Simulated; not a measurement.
# Ir: one change and its effect

System: Ir (P6₃/mmc, 2 atoms in the cell).
Method of run 1: Kohn-Sham DFT of a periodic cell, PBEsol, built-in PAW, no spin polarisation.

The structure derives from a Materials Project entry. Text and figures count atoms from 1; the logs count them from 0 in places.

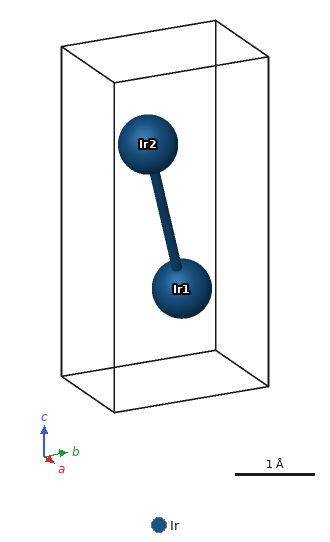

Fig. 1: The structure as given in the input (ball-and-stick view of the cell of the calculation, seen slightly off an axis; atoms are numbered from 1 in the order of the input). Near neighbours in the crystal (not all of them lie inside the picture): Ir has 12 Ir at 2.67 to 2.75 Å.

### Input file, run 1
```yaml
crystal:
  lattice:
    - [2.7513778946, 0.0, 0.0]
    - [-1.3756889473, 2.3827631521, 0.0]
    - [0.0, 0.0, 4.2837984]
  atoms:
    - { symbol: Ir, position: [0.3333333333, 0.6666666667, 0.25] }
    - { symbol: Ir, position: [0.6666666667, 0.3333333333, 0.75] }
hamiltonian:
  xc: pbesol
  pseudopotentials: { kind: paw }
kpoints:
  mp_grid: { grid: [9, 9, 5] }
scf:
  occupations: { method: fermi_dirac, width: 0.05 }
output:
  forces: true
  stress: true
  eigenvalues: true
```

Launched with:
```bash
dft run input.yaml --threads 2 --pin off --max-ram 5632MiB --backend cpu --events-out ev --progress --plain --runs-dir out
```

Hardware: 2 threads of Intel Xeon @ 2.90GHz (Ice Lake), 128 GiB of memory available, shared host.

### Output, shortened to warnings, some set-up lines, iterations and results (run 1)
```
Basis set: ecut = 420 eV, 561 PW (Γ), exchange–correlation on 40×40×60 points (8 copies of the dense FFT grid, shifted against one another)
Symmetry: 24 space group operations
k-points: 36 of 405
Initial density: superposition of atomic densities (neutral atoms: chi_scale 0, normalization atom), corrected by the library's trained network
[...]
SCF iter   1: F=—  HF=-23597.865065 eV  |F-HF|=—  |Δ(HF+E_count)|=         —  Δρ=1.08e-2  dr2=1.82e-2  ethr=1.77e-3  ⟨swp⟩=4.9  Hψ=2992  notcnv=0
SCF iter   2: F=—  HF=-23597.864246 eV  |F-HF|=—  |Δ(HF+E_count)|=   8.19e-4  Δρ=6.17e-3  dr2=5.83e-3  ethr=5.34e-5  ⟨swp⟩=1.2  Hψ=1074  notcnv=0
SCF iter   3: F=—  HF=-23597.863610 eV  |F-HF|=—  |Δ(HF+E_count)|=   6.36e-4  Δρ=3.53e-4  dr2=1.90e-5  ethr=1.72e-5  ⟨swp⟩=2.0  Hψ=1057  notcnv=0
SCF iter   4: F=—  HF=-23597.863625 eV  |F-HF|=—  |Δ(HF+E_count)|=   1.46e-5  Δρ=5.37e-5  dr2=5.71e-7  ethr=5.59e-8  ⟨swp⟩=2.0  Hψ=1089  notcnv=0
SCF iter   5: F=-23597.863625 eV  HF=-23597.863625 eV  |F-HF|=1.42e-9  |Δ(HF+E_count)|=   1.16e-7  Δρ=5.77e-6  dr2=3.56e-9  ethr=1.68e-9  ⟨swp⟩=2.1  Hψ=1102  notcnv=0
SCF iter   6: F=-23597.863625 eV  HF=-23597.863625 eV  |F-HF|=1.02e-10  |Δ(HF+E_count)|=  5.31e-10  Δρ=1.12e-6  dr2=1.53e-10  ethr=1.05e-11  ⟨swp⟩=1.6  Hψ=2435  notcnv=0
SCF 1 converged in 6 iterations: F = -23597.863625 eV  dr2 = 1.53e-10
SCF converged after 6 iterations
Free energy (F): -23597.863625 eV
Harris-Foulkes:  -23597.863625 eV  (|F-HF|=1.02e-10)
Internal energy: -23597.839340 eV  (E = F + TS)
E sigma→0 (E₀):  -23597.851482 eV
Entropy (-TS):   -0.024285 eV (-12.142 meV/atom)
Fermi energy:    26.043154 eV
--- Per-component energies (eV) ---
  E_band       = -163.399886
  E_kinetic    = 1247.582258
  E_local      = -2119.164023  (includes V_loc(G=0)·N_el)
  E_nonlocal   = 151.710564
  E_hartree    = 812.772521
  E_xc         = -533.432127
  E_vxc        = -599.962904  (∫ρ·V_xc dr)
  E_paw        = -18177.543029  (= ΣΔE_a)
  E_vpaw       = -469.110944  (= ΣTr[D̂ρ^β])
  E_aug_tail   = 0.000108  (compensation charges beyond the density's cutoff)
  E_ewald      = -4980.296182
  E_core_change = 0.530570  (= ΣΔE_core)
  E_smearing   = -0.024285  (= −TS)
  E_closure    = 0.000000  (closes the sum)
  Σ components = -23597.863625   (vs F -23597.863625, Δ=0.00e0)
--- Forces (eV/Å), atoms counted from 1 ---
  atom   1  Ir     0.00000000     0.00000000     0.00000000
  atom   2  Ir    -0.00000000    -0.00000000    -0.00000000
  max |Σ_I F_I| component: 2.78e-17 eV/Å
--- Stress (GPa, compression-positive) ---
       -3.672170      -0.000000      -0.000000
        0.000000      -3.672170      -0.000000
       -0.000000      -0.000000      16.810648
  P = ⅓ Tr σ = 3.1554 GPa (31.554 kbar)
```

Run 2 used a changed input.

### The two runs side by side

| quantity | run 1 | run 2 |
| --- | --- | --- |
| outcome | converged | converged |
| free energy per atom (eV) | −11798.9318 | −11798.9481 |
| energy per atom, smearing taken to zero (eV) | −11798.9257 | −11798.9430 |
| gap on the mesh (eV) | 0.00 | 0.00 |
| pressure (GPa) | 3.16 | −5.42 |
| volume per atom (Å³) | 14.04 | 14.33 |
| largest force (eV/Å) | 0.000 | 0.000 |
| SCF iterations | 6 | 6 |
| irreducible k-points | 36 | 36 |
| plane waves at Γ | 561 | 573 |
| wall time (shared host) | 0.65 s | 0.66 s |

What was changed in the input?

The change (lines with − go, lines with + come):
```diff
-    - [0.0, 0.0, 4.2837984]
+    - [0.0, 0.0, 4.3730442]
```

With the same functional and potentials, run 2 lies 16.3 meV per atom lower. The pressure goes from 3.16 to −5.42 GPa. The volume per atom goes from 14.04 to 14.33 Å³. The number of SCF iterations is the same. The plane waves at Γ go from 561 to 573.

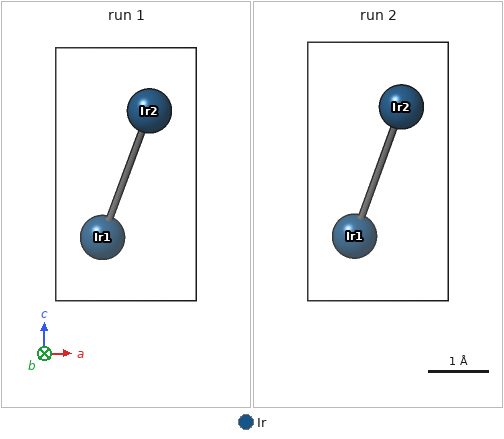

Fig. 2: The two input geometries at one scale (ball-and-stick view of the cell of the calculation, along the b axis). The atoms keep their places relative to the cell (all moves are under 0.005 Å). The volume changes by +2.1 %, with a = b stay at 2.751 Å, c 4.284 → 4.373 Å (+2.1 %). Among the contacts that change: Ir1–Ir2 2.667 → 2.703 Å.

### Output, shortened to warnings, some set-up lines, iterations and results (run 2)
```
Basis set: ecut = 420 eV, 573 PW (Γ), exchange–correlation on 40×40×60 points (8 copies of the dense FFT grid, shifted against one another)
Symmetry: 24 space group operations
k-points: 36 of 405
Initial density: superposition of atomic densities (neutral atoms: chi_scale 0, normalization atom), corrected by the library's trained network
[...]
SCF iter   1: F=—  HF=-23597.898186 eV  |F-HF|=—  |Δ(HF+E_count)|=         —  Δρ=1.07e-2  dr2=1.94e-2  ethr=1.77e-3  ⟨swp⟩=4.8  Hψ=2945  notcnv=0
SCF iter   2: F=—  HF=-23597.897065 eV  |F-HF|=—  |Δ(HF+E_count)|=   1.12e-3  Δρ=6.16e-3  dr2=6.27e-3  ethr=5.71e-5  ⟨swp⟩=1.2  Hψ=1082  notcnv=0
SCF iter   3: F=—  HF=-23597.896252 eV  |F-HF|=—  |Δ(HF+E_count)|=   8.12e-4  Δρ=3.58e-4  dr2=1.97e-5  ethr=1.84e-5  ⟨swp⟩=2.0  Hψ=1059  notcnv=0
SCF iter   4: F=—  HF=-23597.896279 eV  |F-HF|=—  |Δ(HF+E_count)|=   2.65e-5  Δρ=5.12e-5  dr2=5.84e-7  ethr=5.80e-8  ⟨swp⟩=2.0  Hψ=1090  notcnv=0
SCF iter   5: F=-23597.896279 eV  HF=-23597.896279 eV  |F-HF|=1.08e-9  |Δ(HF+E_count)|=   1.34e-7  Δρ=5.53e-6  dr2=3.22e-9  ethr=1.72e-9  ⟨swp⟩=2.1  Hψ=1124  notcnv=0
SCF iter   6: F=-23597.896279 eV  HF=-23597.896279 eV  |F-HF|=7.64e-11  |Δ(HF+E_count)|=  4.73e-10  Δρ=1.08e-6  dr2=1.51e-10  ethr=9.48e-12  ⟨swp⟩=1.8  Hψ=2377  notcnv=0
SCF 1 converged in 6 iterations: F = -23597.896279 eV  dr2 = 1.51e-10
SCF converged after 6 iterations
Free energy (F): -23597.896279 eV
Harris-Foulkes:  -23597.896279 eV  (|F-HF|=7.64e-11)
Internal energy: -23597.875744 eV  (E = F + TS)
E sigma→0 (E₀):  -23597.886012 eV
Entropy (-TS):   -0.020535 eV (-10.267 meV/atom)
Fermi energy:    25.333074 eV
--- Per-component energies (eV) ---
  E_band       = -182.933165
  E_kinetic    = 1245.423953
  E_local      = -2164.202546  (includes V_loc(G=0)·N_el)
  E_nonlocal   = 151.513966
  E_hartree    = 826.027742
  E_xc         = -532.629756
  E_vxc        = -598.901793  (∫ρ·V_xc dr)
  E_paw        = -18177.312582  (= ΣΔE_a)
  E_vpaw       = -468.822120  (= ΣTr[D̂ρ^β])
  E_aug_tail   = 0.000105  (compensation charges beyond the density's cutoff)
  E_ewald      = -4947.227196
  E_core_change = 0.530570  (= ΣΔE_core)
  E_smearing   = -0.020535  (= −TS)
  E_closure    = 0.000000  (closes the sum)
  Σ components = -23597.896279   (vs F -23597.896279, Δ=0.00e0)
--- Forces (eV/Å), atoms counted from 1 ---
  atom   1  Ir     0.00000000     0.00000000     0.00000000
  atom   2  Ir    -0.00000000    -0.00000000    -0.00000000
  max |Σ_I F_I| component: 1.85e-17 eV/Å
--- Stress (GPa, compression-positive) ---
       -8.749666       0.000000      -0.000000
       -0.000000      -8.749666      -0.000000
       -0.000000      -0.000000       1.241653
  P = ⅓ Tr σ = -5.4192 GPa (-54.192 kbar)
```

For both runs: Spin–orbit coupling is left out, which matters for Ir.
